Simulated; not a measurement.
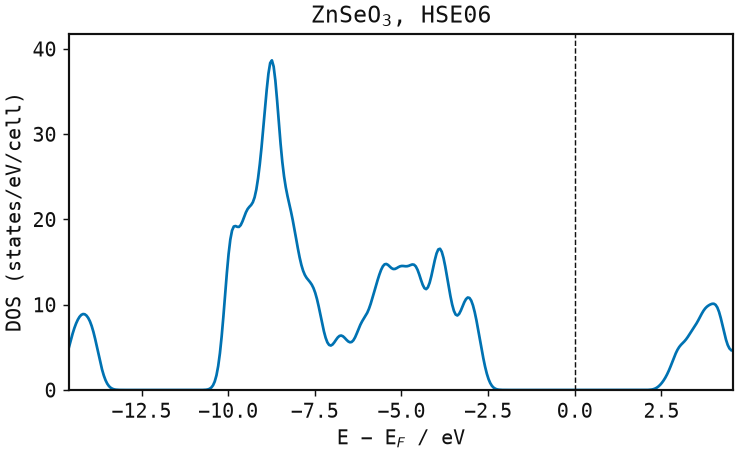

Density of states. Energies are counted from the Fermi level, put mid-gap where there is a gap. The curve is built from the levels of the k mesh with Gaussians 0.4 eV wide, which also blur the band edges.

System: ZnSeO3, space group Pnma, 20 atoms in the cell.

```cif
data_structure
_symmetry_space_group_name_H-M 'Pnma'
_symmetry_Int_Tables_number 62
_cell_length_a 5.9291
_cell_length_b 7.6598
_cell_length_c 5.0459
_cell_angle_alpha 90.000
_cell_angle_beta 90.000
_cell_angle_gamma 90.000
_cell_volume 229.16
loop_
_atom_site_label
_atom_site_type_symbol
_atom_site_symmetry_multiplicity
_atom_site_Wyckoff_symbol
_atom_site_fract_x
_atom_site_fract_y
_atom_site_fract_z
_atom_site_occupancy
Zn1 Zn 4 b 0.00000 0.50000 0.50000 1
Se1 Se 4 c 0.97290 0.75000 0.01603 1
O1 O 8 d 0.18777 0.42232 0.86789 1
O2 O 4 c 0.07428 0.25000 0.32030 1
```

DFT, HSE06, plane waves, PAW, no spin polarisation, 4×2×4 k mesh, 420 eV cutoff.

**Is there a gap at the Fermi level, and how wide?**

There is a gap; over the k points computed it is 5.18 eV (indirect; the smallest direct gap is 5.38 eV).

**How wide is the upper valence band?**

The upper group of valence states starts about 7.6 eV under the valence-band top (which lies at −2.6 eV on this axis), with a gap beneath it; it holds about 112 electrons a cell.

The atoms aren't at rest in this cell (largest force 0.5 eV/Å), so the relaxed material can differ.

Cost: the HSE06 single point behind this (20 atoms in its input) needed 3.1 min on one NVIDIA H100 GPU, with 2 threads of AMD EPYC 7R13 (Zen 3). The host was shared, so the time is rough. The program was a development build.
